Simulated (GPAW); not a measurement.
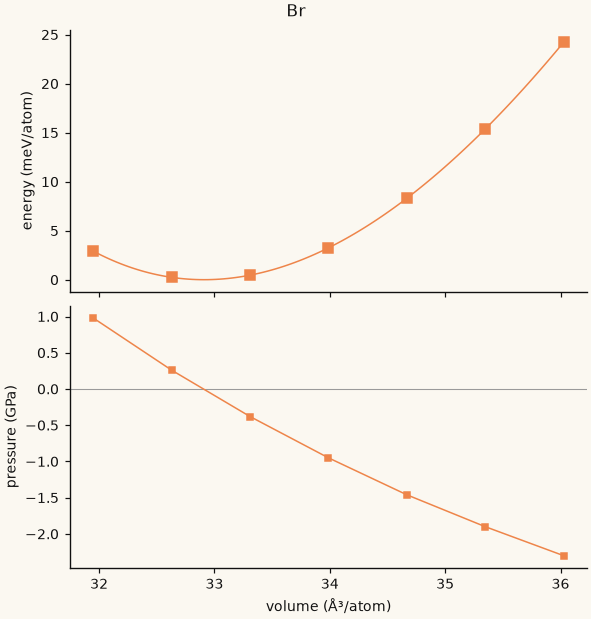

The picture above shows the energy and pressure against volume for Br, space group Cmce (No. 64).

Cell as given: a = 4.087 Å, b = 4.087 Å, c = 8.702 Å, α = 90.00°, β = 90.00°, γ = 69.26°; 4 atoms.

Method: PAW DFT in plane waves, on a grid or in atomic orbitals, no spin polarisation; energies at scaled volumes of the given cell, shape and fractions fixed, counted from the fit's minimum, third-order Birch-Murnaghan fit (GPAW 26.7.0). Level: LDA.

- k mesh: 6×6×3
- occupations: Fermi–Dirac
- smearing width: 0.05 eV
- potentials: GPAW PAW data sets (gpaw data 1.2.1)
- wave cutoff: 600 eV
- program settings: basis pw

The numbers behind the figure:

| volume (Å³/atom) | energy (meV/atom) | pressure (GPa) |
| --- | --- | --- |
| 31.95 | 2.92 | 0.98 |
| 32.63 | 0.24 | 0.26 |
| 33.31 | 0.46 | −0.38 |
| 33.99 | 3.25 | −0.95 |
| 34.67 | 8.32 | −1.46 |
| 35.35 | 15.39 | −1.90 |
| 36.03 | 24.25 | −2.30 |

Limits of the calculation: the atomic fractions, and in a volume scan the shape, are frozen while scaling, which makes layered, chain and framework solids too stiff.

The LDA equation of state behind this (4 atoms in its input) took 6.7 min (wall time) on one thread of Intel Xeon Platinum 8259CL (Skylake/Cascade Lake). The host was shared, so the time is rough.
